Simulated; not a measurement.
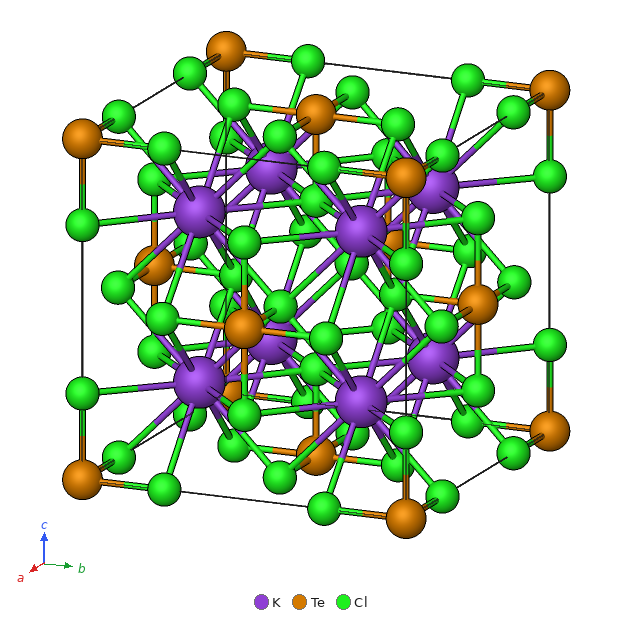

Crystal structure, ball-and-stick style, seen slightly off an axis. One conventional unit cell is outlined, and atoms on its boundary appear in each equivalent place.

K$_{2}$TeCl$_{6}$, space group Fm-3m (No. 225), a = 10.034 Å, b = 10.034 Å, c = 10.034 Å, α = 90.00°, β = 90.00°, γ = 90.00°. The initial geometry was a structure as deposited in the Crystallography Open Database. Earlier steps of the study, as a rule a relaxation of our own, may have changed the cell and positions, so they can lie some per cent off the listed ones. A calculation with the program used it as input.

This one geometry was computed with an electronic-structure code (DFT, plane waves, PAW) at five levels of theory: PBE0, HSE06, r2SCAN, PBE and PBE with spin-orbit coupling.

How does the band gap change with the level of theory?

Answer. PBE with spin-orbit coupling: a gap of 2.30 eV, indirect; PBE: a gap of 2.40 eV, indirect; r2SCAN: a gap of 2.61 eV, indirect; HSE06: a gap of 3.11 eV, indirect; PBE0: a gap of 3.80 eV, indirect.

Collect the results in a table.

Answer.
| level | cutoff (eV) | k-mesh of the run's cell | gap (eV) | pressure (GPa) |
| --- | --- | --- | --- | --- |
| PBE0 | 420 | 4×4×4 | 3.80 | 0.7 |
| HSE06 | 420 | 4×4×4 | 3.11 | 0.8 |
| r2SCAN | 500 | 4×4×4 | 2.61 | 0.7 |
| PBE | 420 | 4×4×4 | 2.40 | 1.8 |
| PBE with spin-orbit coupling | 420 | 4×4×4 | 2.30 | 1.9 |

Gaps are taken on the k-mesh or band path of each run.

Cost: 5 timed runs behind this (inputs of 9 atoms) took 6 to 71 s of wall time each (median 7 s), on 2 threads of AMD EPYC 7R13 (Zen 3), plus one NVIDIA H100 GPU for 3 of the runs. Of these: PBE band structure, 6.9 s on 2 threads; PBE0 single point, 71 s on one NVIDIA H100 GPU, with 2 threads. This isn't a like-for-like benchmark. The hosts were shared, so the times are rough. The program was a development build.
